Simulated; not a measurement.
Take the following structure.

Space group R-3:H (No. 148). a = 5.209 Å, b = 5.209 Å, c = 14.216 Å, α = 90.00°, β = 90.00°, γ = 120.00°
```csv
atom,site,symmetry,x,y,z
Li,6c,3.,0.3333,0.6667,0.3100
Nb,6c,3.,0.6667,0.3333,0.1896
O,18f,1,0.6955,0.6506,0.0889
```

### What would you see if this were drawn?

Its composition is LiNbO$_{3}$. Space group: R-3 (No. 148). Lattice: rhombohedral (trigonal R). Content of the cell: 6 Li, 6 Nb, 18 O (Z = 6). Li bonds to six O in a distorted octahedral arrangement at 2.14 to 2.25 Å. Around each Nb lie six O in a distorted octahedral arrangement at 1.88 to 2.13 Å. O is coordinated by two Li and two Nb (2.14 to 2.25 Å to Li, 1.88 to 2.13 Å to Nb). Not all metal-metal contacts are counted. With all bonds counted the structure is a three-dimensional framework. Leaving out the bonds to Li, what remains is NbO3 layers parallel to (001).

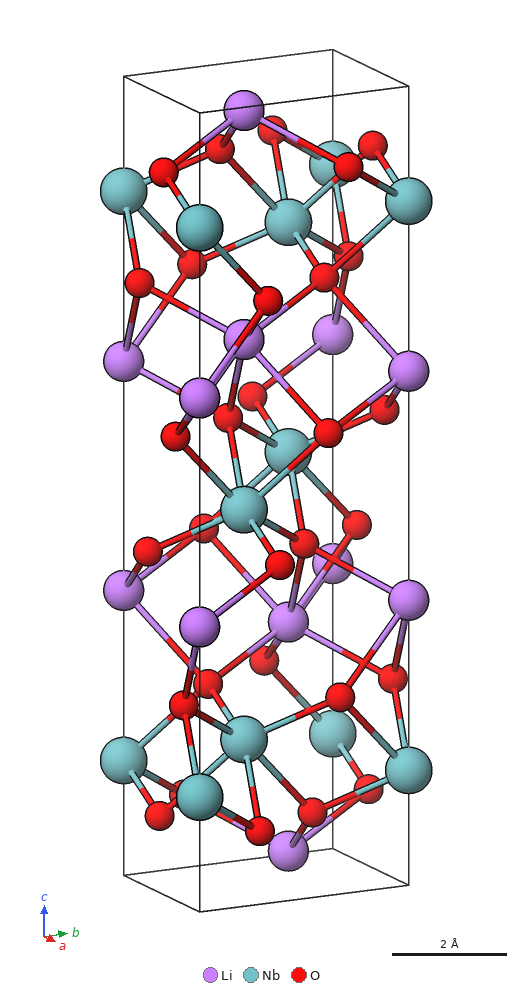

Ball-and-stick drawing of the structure, looking slightly off an axis. Thin lines show the conventional unit cell, with boundary atoms drawn in all their periodic places.

Its origin is a structure as deposited in the Crystallography Open Database. It is drawn as it came out of a relaxation with DFT r2SCAN, scalar-relativistic, plane waves, PAW.

Cost: a run of the r2SCAN cell relaxation behind this (10 atoms in its input) took 48 s on 2 threads of AMD EPYC 7R43 (Zen 3), with a peak memory of 0.96 GiB. Command: `dft run input.yaml --threads 2 --pin off --max-ram 5120MiB --backend cpu --events-out ev --progress --plain --runs-dir out`. The host was shared, and the program was a development build.
